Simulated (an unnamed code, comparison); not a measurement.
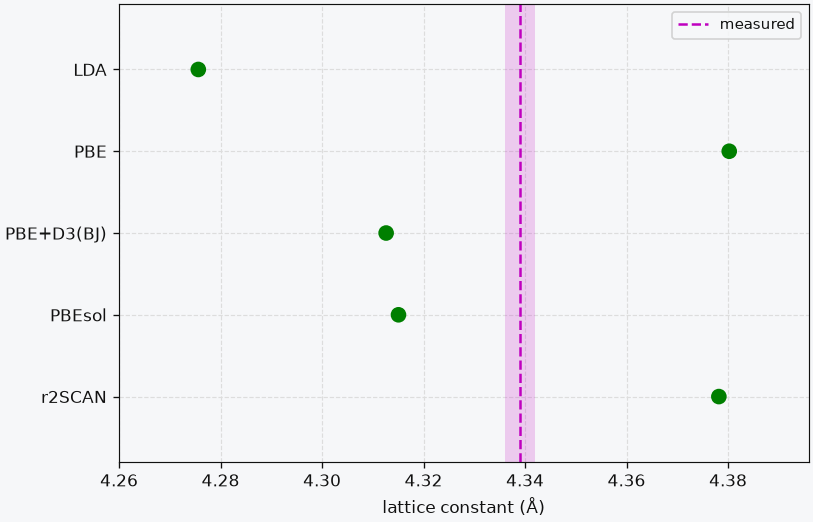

The picture above shows the lattice constant a (I4_1md, standard setting) by several levels of theory beside the measured value for LaAlGe, space group I4_1md (No. 109). The band shows the stated uncertainty of the measurement.

Computed with the unnamed code: density functional and related methods for the ideal system with static nuclei, beside a published experiment.

The measurement: powder XRD; crushed flux-grown single crystal.

Settings: LDA: 420 eV, k mesh 12×12×12, own relaxed cell; PBE: 420 eV, k mesh 12×12×12, own relaxed cell; PBE+D3(BJ): 420 eV, k mesh 12×12×12, own relaxed cell; PBEsol: 420 eV, k mesh 12×12×12, own relaxed cell; r2SCAN: 500 eV, k mesh 12×12×12, own relaxed cell.

What is the measured value?

Answer. The measured value is 4.339 ± 0.003 Å.

Which level comes nearest, and how far is each from the measurement?

Answer. About equally near: PBEsol; PBE+D3(BJ). From nearest to farthest: PBEsol 4.315 (−0.6 %); PBE+D3(BJ) 4.313 (−0.6 %); r2SCAN 4.378 (+0.9 %); PBE 4.380 (+1.0 %); LDA 4.276 (−1.5 %) (values in Å).

Keep in mind: about the measurement: measurement temperature not stated in the passage; room temperature presumed; about the measurement and the calculation: same axis of the same tetragonal phase; measured presumably at room temperature, computed for static nuclei; runs made as convergence tests (coarser mesh, lower cutoff, thinner slab) are left out here.

Notes kept with the whole set of runs made for this paper; some concern runs or levels that aren't shown here:
- Warning in the output of PBE, cutoff lowered to 240 eV probe on 6×6×6, PBE, cutoff lowered to 240 eV relax on 12×12×12, PBE, cutoff lowered to 240 eV tightm on 12×12×12: Warning: basis.ecutwfc = 240 eV is below the records' recommended 420 eV, and the density's cutoff is lower with it unless basis.ecutrho_ratio is high enough to keep the records' density cutoff: compare with a run at a higher cutoff
- Cells, moduli and phonons were computed without spin-orbit coupling.
- The levels marked 'coarse k mesh' or 'cutoff lowered' are unconverged on purpose, to show what the saving costs.
- The runs used are flagged as follows: the cutoff lies below the one recommended for the datasets (PBE, cutoff lowered to 240 eV probe on 6×6×6, PBE, cutoff lowered to 240 eV relax on 12×12×12, PBE, cutoff lowered to 240 eV tightm on 12×12×12).
- The levels differ in their occupations: smearing of 0.15 eV for PBE, coarse k mesh, PBE, cutoff lowered to 240 eV, PBE, PBEsol; smearing of 0.1 eV for LDA, PBE+D3(BJ), r2SCAN.

Wall time of the runs with 6 atoms in the input, where recorded: PBEsol single point, 3.8 s on 4 threads; PBE single point (2 runs), 5.3 to 17 s each on one thread; PBE+D3(BJ) cell relaxation, 1.7 min on 4 threads; LDA cell relaxation, 2.1 min on 4 threads; PBEsol cell relaxation (2 runs), 1.8 to 2.5 min each on 4 threads; PBE cell relaxation (5 runs), 75 s to 13 min each on 1 to 4 threads; r2SCAN cell relaxation, 3.6 min on 4 threads. They ran on various Arm Neoverse and Intel Xeon processors. Launch command of the longest: `dft run input.yaml --threads 1 --pin off --max-ram 2560MiB --backend cpu --events-out ev --progress --plain --runs-dir out`. The times give a sense of scale, and aren't a controlled comparison. The hosts were shared with other jobs. The unnamed code was a development build.
